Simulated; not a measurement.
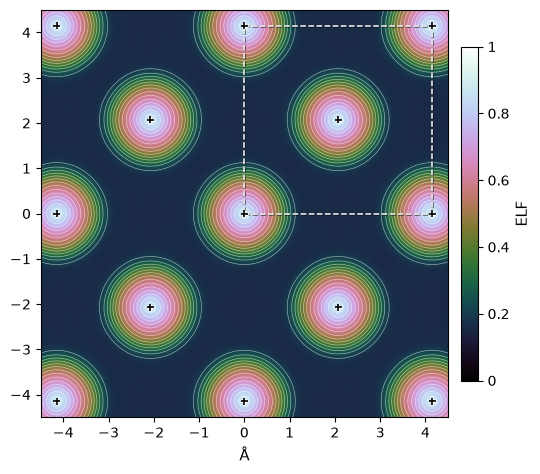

The ELF on a plane through atoms (crosses mark nuclei in the plane).

Method: DFT PBE, scalar-relativistic, plane waves, PAW.

Candidates:
A. TaN, a = 3.08 Å, b = 3.08 Å, c = 4.36 Å, α = 90.00°, β = 90.00°, γ = 90.00°. Space group I4mm; changed on purpose from its base cell (all Ta atoms moved +0.025 Å, as atom 1 along Cartesian [0 0 1]); computed pressure about 15 GPa in this cell.
B. Ge₂Sb₂Te₅, a = 4.27 Å, b = 4.27 Å, c = 18.01 Å, α = 90.00°, β = 90.00°, γ = 120.00°. Space group P-3m1; a cell that goes back to a database of computed crystals (as listed there, or changed since), not necessarily the ambient phase; started from the database_164 prototype, which need not be the ambient phase.
C. Ag, a = 4.15 Å, b = 4.15 Å, c = 4.15 Å, α = 90.00°, β = 90.00°, γ = 90.00°. Space group Fm-3m; a cell that goes back to a database of computed crystals (as listed there, or changed since), not necessarily the ambient phase; computed without spin polarisation.

### Which system is this?

Candidate C: Ag on the (010) plane of the conventional cell, which holds Ag. Ag–Ag (2.93 Å): the ELF is about 0.15 at the midpoint: no localised pair shows between them.

Wall times: PBE single point (2 atoms), 17 s on one thread; PBE cell relaxation (2 runs), 4.8 s to 5.2 min each on 1 to 4 threads. They ran on Intel Xeon Platinum 8259CL (Skylake/Cascade Lake) or Intel Xeon Platinum 8488C (Sapphire Rapids). The times give a sense of scale, and aren't a controlled comparison. The hosts were shared with other jobs. The program was a development build.
